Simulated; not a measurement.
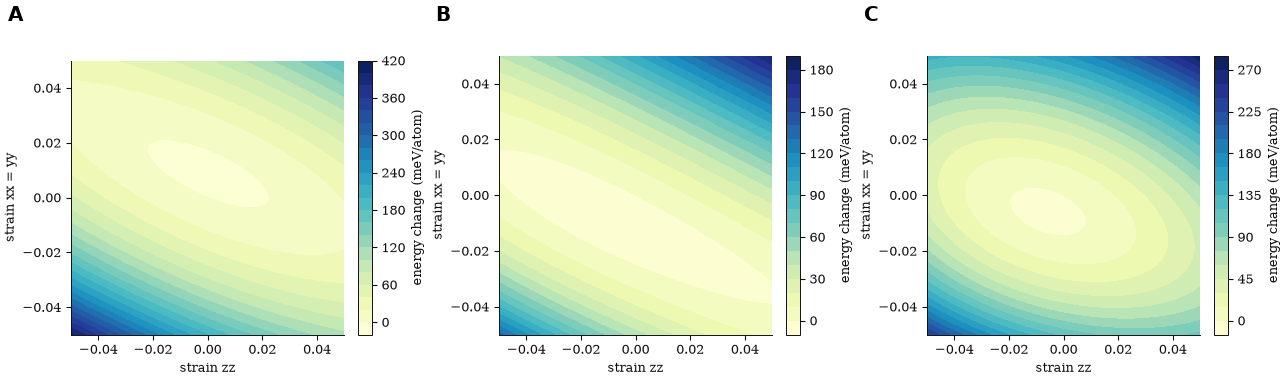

Each panel shows the map of the energy change over strain zz and strain xx = yy for one of these solids: CuPd, Pm-3m (No. 221), 13.3 Å³/atom; NbRu, P4/mmm (No. 123), 15.2 Å³/atom; TiOs, Pm-3m (No. 221), 14.6 Å³/atom.

Computed with an electronic-structure code: biaxial strain in the xy plane and strain along z of a crystal, fractional coordinates fixed, by plane-wave density functional theory with PAW datasets, free energies less that of the undisturbed cell, pressure positive in compression. Level: PBEsol, no spin polarisation.

### Match the panels to the solids.

A is NbRu (energy change from 0 meV/atom to 406 meV/atom); B is CuPd (energy change from −4 meV/atom to 181 meV/atom); C is TiOs (energy change from 0 meV/atom to 280 meV/atom).

For CuPd, limits of the calculation: reference crystal is not relaxed.

For NbRu, limits of the calculation: reference crystal is not relaxed.

For TiOs, limits of the calculation: reference crystal is not relaxed.

Cost: 73 of the runs behind this (PBEsol single point; inputs of 2 atoms) needed 3.6 to 17 s of wall time each (median 11 s), on one thread of Arm Neoverse V1 or Arm Neoverse V2. The hosts were shared, so the times are rough. The program was a development build.
